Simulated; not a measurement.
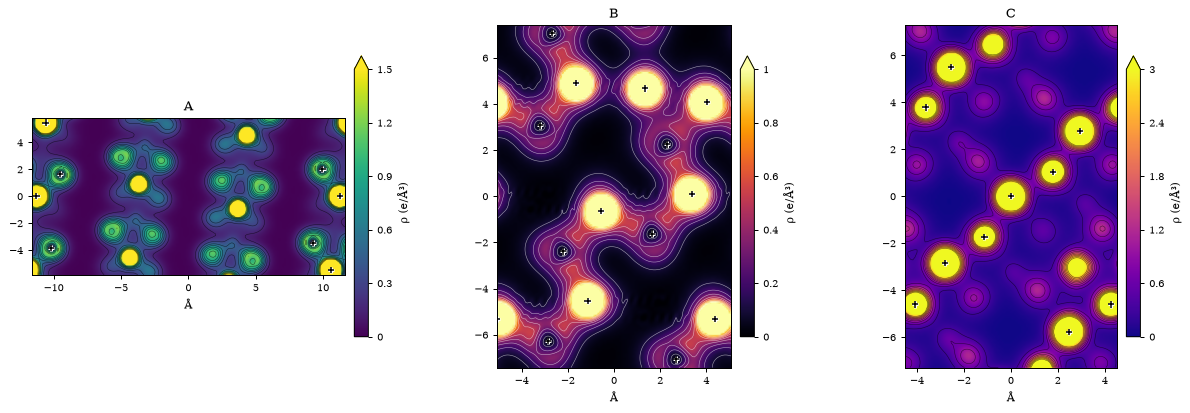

The valence pseudo-density of 3 systems, each on a plane through atoms (crosses mark nuclei in the plane).

Method: DFT PBE, scalar-relativistic, plane waves, PAW.

System 1: MoS2, the (111) plane of the conventional cell. Space group R3m; a cell that goes back to a database of computed crystals (as listed there, or changed since), not necessarily the ambient phase; computed without spin polarisation.

```xyz
9
Lattice="3.1852 0.0000 0.0000 -1.5926 2.7584 0.0000 0.0000 0.0000 22.3150" Properties=species:S:1:pos:R:3 pbc="T T T"
Mo    1.5926    0.9195    7.4334
Mo    0.0000    1.8390   14.8716
Mo    0.0000    0.0000   22.3101
S     0.0000    1.8390    1.5576
S     0.0000    0.0000    8.9958
S     1.5926    0.9195   16.4343
S     0.0000    0.0000    5.8709
S     1.5926    0.9195   13.3091
S     0.0000    1.8390   20.7476
```

System 2: Zr11O20 (cell charge +1, with a compensating background) (cell with a defect), the (110) plane of the calculation cell. Spin-polarised.

```xyz
31
Lattice="2.0156 -6.0468 5.3802 -6.0468 -2.0156 -5.3802 6.0468 2.0156 -5.3802" Properties=species:S:1:pos:R:3 pbc="T T T"
Zr   -1.9455   -1.9037   -5.4602
Zr    0.0554   -3.9887    0.0328
Zr    2.0555   -1.9954   -5.3485
Zr    4.0012   -4.0149    0.0174
Zr    7.9332   -3.9282   -0.0931
Zr   -0.0595   -6.0743    2.6658
Zr   -0.0715   -2.1129   -7.9817
Zr    1.9737   -0.0053   -2.7119
Zr   -1.8892   -4.1195   -2.5897
Zr    2.0419   -4.0331   -2.6969
O     1.9660   -6.0410    3.1744
O    -3.9972   -4.1290   -2.1737
O    -2.0694   -1.9586   -7.5581
O     0.0789   -3.9860   -2.1275
O     4.0130   -4.0004   -2.1601
O    -2.1047   -2.0536   -3.2001
O     5.9767   -2.0311   -3.2084
O     2.0726   -2.0065   -3.2136
O    -1.9385   -6.0555   -3.2130
O     0.1123   -0.0223   -8.5869
O     5.9654   -4.0624   -0.5523
O     0.0526   -2.0606   -5.8842
O    -4.0666   -1.9043   -5.8884
O    -1.9697   -4.0160   -0.4764
O     2.0300   -4.0470   -0.5182
O     0.0643   -6.0158    0.5261
O     0.1020   -1.9617    0.5206
O     1.9532    0.0053   -4.8471
O    -2.1400   -3.9935   -4.8520
O     1.9428   -4.0088   -4.8480
Zr   -4.0317   -3.0076   -4.0258
```

System 3: Si18Ge19 (cell charge +2, with a compensating background) (cell with a defect), the (101̄) plane of the calculation cell. 

```
Si Ge
1.0
     5.91445    3.41471   -6.50999
     0.00000   -6.82942   -6.50999
    -5.91445    3.41471   -6.50999
Si Ge
18 19
Direct
  0.93486 0.26357 0.93522
  0.93499 0.93380 0.26496
  0.26589 0.26484 0.60156
  0.60119 0.26479 0.26623
  0.26469 0.93386 0.93517
  0.94150 0.59289 0.59432
  0.26593 0.60014 0.26616
  0.59410 0.94041 0.59423
  0.59402 0.59303 0.94161
  0.98891 0.31956 0.32090
  0.99045 0.98926 0.65404
  0.32071 0.31953 0.98919
  0.65200 0.32940 0.65219
  0.32059 0.98777 0.32094
  0.99037 0.65257 0.99075
  0.33054 0.65087 0.65223
  0.65373 0.98936 0.99077
  0.65194 0.65086 0.33078
  0.05784 0.38936 0.05803
  0.05774 0.05671 0.39082
  0.38966 0.38854 0.72642
  0.72615 0.38852 0.38988
  0.39051 0.05666 0.05811
  0.06805 0.72271 0.72424
  0.38960 0.72502 0.38993
  0.72389 0.06692 0.72426
  0.72384 0.72280 0.06826
  0.11943 0.43999 0.44133
  0.11348 0.11244 0.78124
  0.44115 0.44003 0.11964
  0.78176 0.44211 0.78206
  0.44098 0.11829 0.44141
  0.11354 0.77984 0.11375
  0.44320 0.78081 0.78196
  0.78096 0.11241 0.11388
  0.78185 0.78064 0.44343
  0.76564 0.76456 0.76566
```

Question: Match each panel to its system.

Answer: Panel A is system 1, MoS2: the plane holds Mo and S. Mo–S (2.41 Å): ρ at the midpoint is about 0.6 e/Å³. Panel B is system 3, Si18Ge19: the plane holds Si and Ge. Si–Ge (2.42 Å): ρ is about 0.52 e/Å³ halfway. Panel C is system 2, Zr11O20: the plane holds Zr and O. Zr–O (2.05 Å): ρ at the midpoint is about 0.75 e/Å³.

Wall times: PBE relaxation (2 runs, 31 to 37 atoms), 89 s to 4.1 min each on 4 threads of Arm Neoverse V2; PBE cell relaxation (3 atoms), 4.6 min on one thread of Intel Xeon Platinum 8488C (Sapphire Rapids). Launch command of the longest: `dft run input.yaml --threads 1 --pin off --max-ram 2560MiB --backend cpu --events-out ev --progress --plain --runs-dir out`. This isn't a like-for-like benchmark. The hosts were shared with other jobs. The program was a development build.
